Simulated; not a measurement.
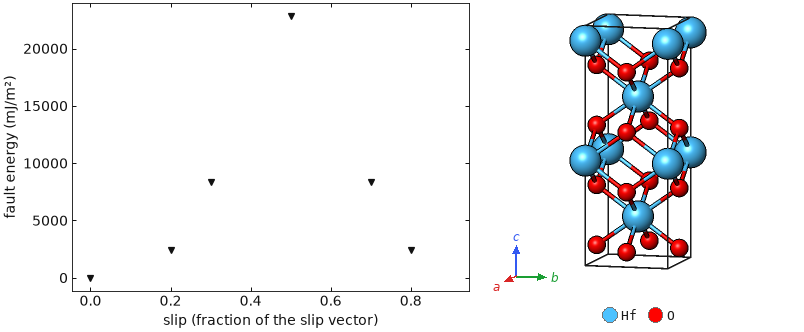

The plot gives the computed fault energy against slip for HfO₂, space group Fm-3m (No. 225). The cell is drawn beside the plot.

The given structure:
```
CELL_PARAMETERS angstrom
-2.55750 -2.55750 0.00000
2.55750 -2.55750 0.00000
0.00000 0.00000 10.23000
ATOMIC_POSITIONS crystal
Hf 0.00000 0.00000 0.93750
Hf 0.50000 0.50000 0.18750
Hf 0.00000 0.00000 0.43750
Hf 0.50000 0.50000 0.68750
O 0.50000 0.00000 0.06250
O 0.00000 0.50000 0.31250
O 0.50000 0.00000 0.56250
O 0.00000 0.50000 0.81250
O 0.50000 0.00000 0.31250
O 0.00000 0.50000 0.56250
O 0.50000 0.00000 0.81250
O 0.00000 0.50000 0.06250
```

Computed with an electronic-structure code: rigid slide of a crystal across a plane by tilting cell vector c, one fault a cell, unrelaxed, by plane-wave density functional theory with PAW datasets, free energies less that of the undisturbed cell; scalar-relativistic. Level: r2SCAN, no spin polarisation.

wave cutoff 500 eV; k mesh 6×6×3; occupations Gaussian; smearing width 0.05 eV; k shift (0, 0, 0) (mesh steps); start as given; height of the cut 0 (fraction of cell vector c); slip vector (1, 0) (multiples of cell vectors a and b).

The points at slip 0.6, 0.7, 0.8 and 0.9 follow from computed ones by symmetry.

The points at slip 0.1, 0.4, 0.6 and 0.9 are left out of the plot. What values does the calculation give there?

| slip (fraction of the slip vector) | fault energy (mJ/m²) |
| --- | --- |
| 0.1 | 363.7 |
| 0.4 | 17653.7 |
| 0.6 | 17653.7 |
| 0.9 | 363.7 |

Caveats: atoms far too close at some points of the scan; odd k mesh can miss points on the zone edge; reference crystal is not relaxed.

Time and hardware: 6 of the runs behind this (r2SCAN single point; inputs of 12 atoms) needed 11 to 38 s of wall time each (median 32 s), on 2 threads of Intel Xeon 6975P-C (Granite Rapids) or Intel Xeon Platinum 8488C (Sapphire Rapids). Launch command: `dft run input.yaml --threads 2 --pin off --max-ram 5120MiB --backend cpu --events-out ev --progress --plain --runs-dir out`. The hosts were shared, and the program was a development build.
